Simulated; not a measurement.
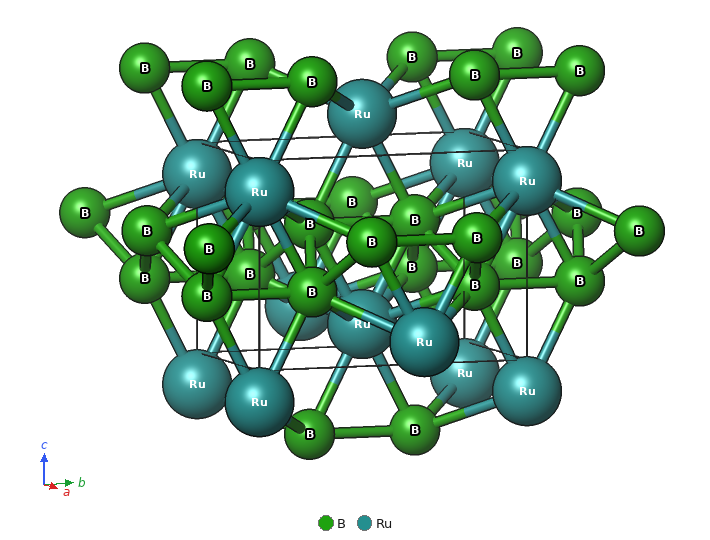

We look at a ball-and-stick model of the crystal slightly off an axis. The frame is the conventional unit cell; atoms at its boundary are shown with their periodic copies. Bonds that leave the box are completed with the atoms at their other ends.

Caption:

Formula: B₂Ru. It is primitive orthorhombic, space group Pmmn (No. 59). With Z = 2, the cell contains 4 B, 2 Ru. With the bonds drawn, the coordination numbers are B 7 and Ru 8. Not all metal-metal contacts are counted.

Provenance: a structure as deposited in the Crystallography Open Database. The cell was then strained or its atoms displaced on purpose. A calculation with the program used it as input.

At this level of theory the cell isn't at rest (compressed, at 17 GPa and force components up to 1.4 eV/Å), so its distances can differ from those at equilibrium, the more so the softer the solid.

The PBEsol single point behind this (6 atoms in its input) took 80 s on one thread of Intel Xeon Platinum 8259CL (Skylake/Cascade Lake), with a peak memory of 0.86 GiB. The host was shared with other jobs. The program was a development build.
